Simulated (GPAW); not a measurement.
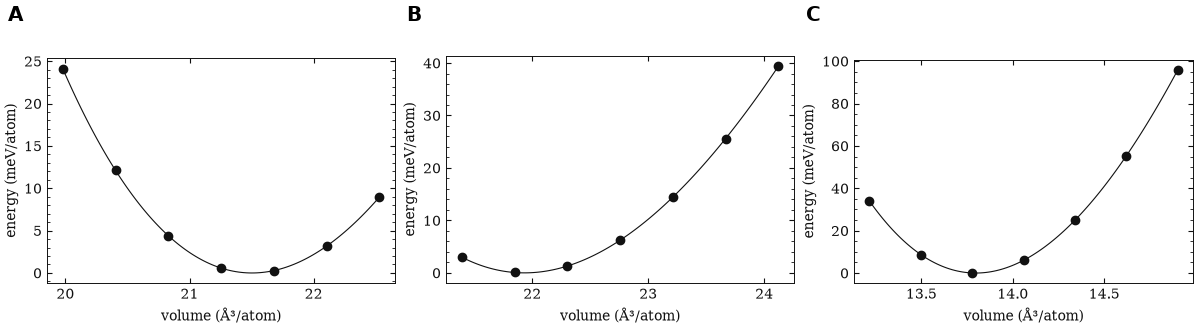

Each panel shows the energy against volume for one of these solids: BeTe, F-43m (No. 216); Ir, Fm-3m (No. 225); ZnSe, F-43m (No. 216).

Computed with GPAW 26.7.0: PAW DFT in plane waves, on a grid or in atomic orbitals, no spin polarisation; energies at scaled volumes of the given cell, shape and fractions fixed, counted from the fit's minimum, third-order Birch-Murnaghan fit. Level: PBEsol with D4.

> Which panel belongs to which solid?

A is BeTe (energy from 0.28 meV/atom to 24.12 meV/atom, V0 21.5 Å³/atom, B0 63.3 GPa); B is ZnSe (energy from 0.08 meV/atom to 39.39 meV/atom, V0 21.93 Å³/atom, B0 68.8 GPa); C is Ir (energy from 0.03 meV/atom to 95.89 meV/atom, V0 13.8 Å³/atom, B0 406 GPa).

Timing: 3 timed runs behind this (PBEsol+D4 equation of state) took 77 s to 1.8 min of wall time each, on one thread of Arm Neoverse V1. The hosts were shared, so the times are rough.
